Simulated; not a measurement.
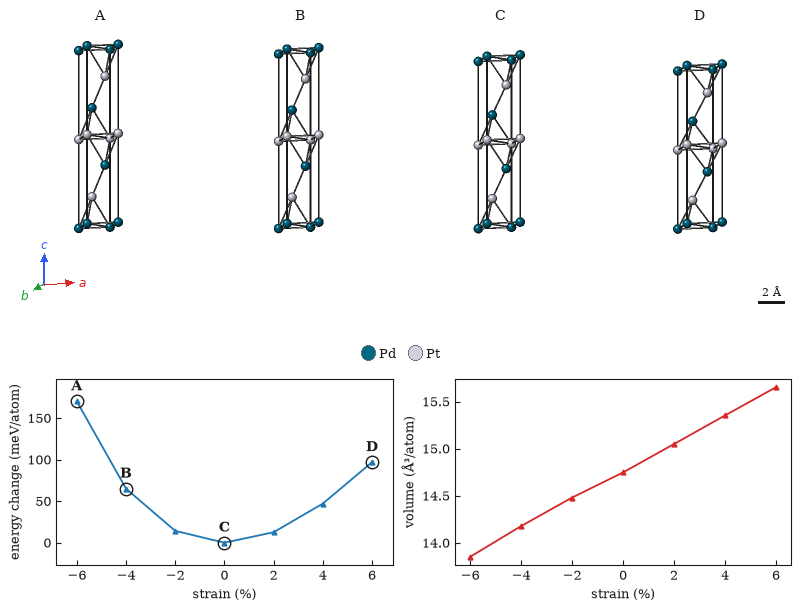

Members of a series of calculations on solid PdPt (set up in R-3m), marked on the first curve. The picture is a ball-and-stick view of the cell of the calculation, seen from a free direction.

Theory: DFT PBEsol, scalar-relativistic, plane waves, PAW. (plane-wave cutoff 420 eV; k-point mesh 15 × 15 × 4; occupations gaussian; smearing width 0.1 eV; no spin polarisation)

Q: Which kind of strain is it, and how does the structure respond?

A: Biaxial strain in the a–b plane, c and atoms relaxed. A (strain −6.0 %): energy change 170 meV/atom, volume 13.85 Å³ per atom. B (strain −4.0 %): energy change 65.0 meV/atom, volume 14.18 Å³ per atom. C (strain 0.0 %): energy change 0.0 meV/atom, volume 14.75 Å³ per atom. D (strain 6.0 %): energy change 96.9 meV/atom, volume 15.65 Å³ per atom. The rest compares A with D. The drawn cell changes as follows: a = b 2.583 → 2.913 Å (+12.8 %), c 14.381 → 12.780 Å (−11.1 %); the volume changes by +13.0 %. Near-neighbour distances before and after: Pt–Pt 2.583 → 2.913 Å, Pd–Pd 2.583 → 2.913 Å, Pd–Pt 2.823 → 2.714 Å.

Wall times with 6 atoms in the input, where recorded: PBEsol single point, 23 s; PBEsol cell relaxation (6 runs), 88 s to 1.7 min each. They ran on one thread (processor not recorded). This isn't a like-for-like benchmark. The program was a development build.
